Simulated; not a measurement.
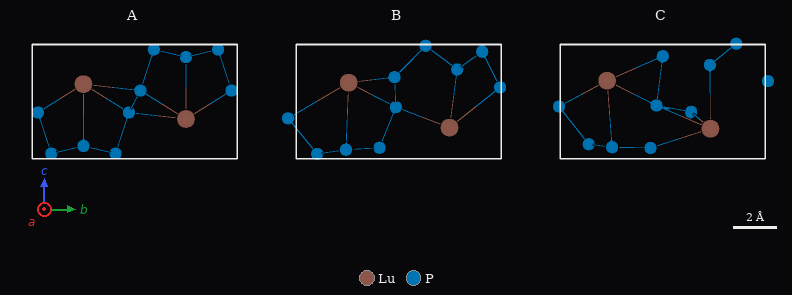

First-principles dynamics of a 12-atom cell of LuP₅ (set up in P2_1/m), 240 fs long. The cell was cut from the crystal with space group P2_1/m. 3 frames in shuffled order; frame A is the first. The picture is a ball-and-stick view of the simulation cell, seen along the a axis. Atoms are followed out of the cell. Bonds to atoms that aren't drawn are left out.

Method: DFT PBE, scalar-relativistic, plane waves, PAW. Run with plane-wave cutoff 420 eV; k-point mesh 2 × 1 × 2; Fermi-Dirac smearing 0.3 eV; low-accuracy preset; volume 1.1 times that of the reference cell; Langevin thermostat (NVT); set temperature 3500 K; time step 1.5 fs; friction 0.02 per fs.

Q: Put the frames in order of time.

A: A, B, C, at 0 fs, 88 fs, 240 fs; the root-mean-square distance from the start grows as 0.00, 0.46, 0.92 Å. In the second half of the run the atoms are, in the root-mean-square, this far from where they began (common drift taken out): P 0.74 Å, Lu 0.40 Å. Against the typical shortest distance between atoms in the first frame, about 2.2 Å these are large excursions, but over 240 fs one can't yet tell strong vibration from the start of diffusion. 1 of the 12 free atoms end more than three quarters of that spacing from the start. Bond changes: 2 P–P bonds form between 135 fs and 183 fs; 2 P–P bonds break between 147 fs and 195 fs.

Limits of the set-up: the k-point mesh may be coarse for a cell with partly filled bands; the program's low-accuracy preset was used.

Timing: the PBE dynamics run behind this (12 atoms in its input) needed 12 min of wall time on one thread of Arm Neoverse V1. Launch command: `dft run input.yaml --threads 1 --pin off --max-ram 3072MiB --backend cpu --events-out ev --progress --plain --runs-dir out`. The host was shared, so the time is rough. The program was a development build.
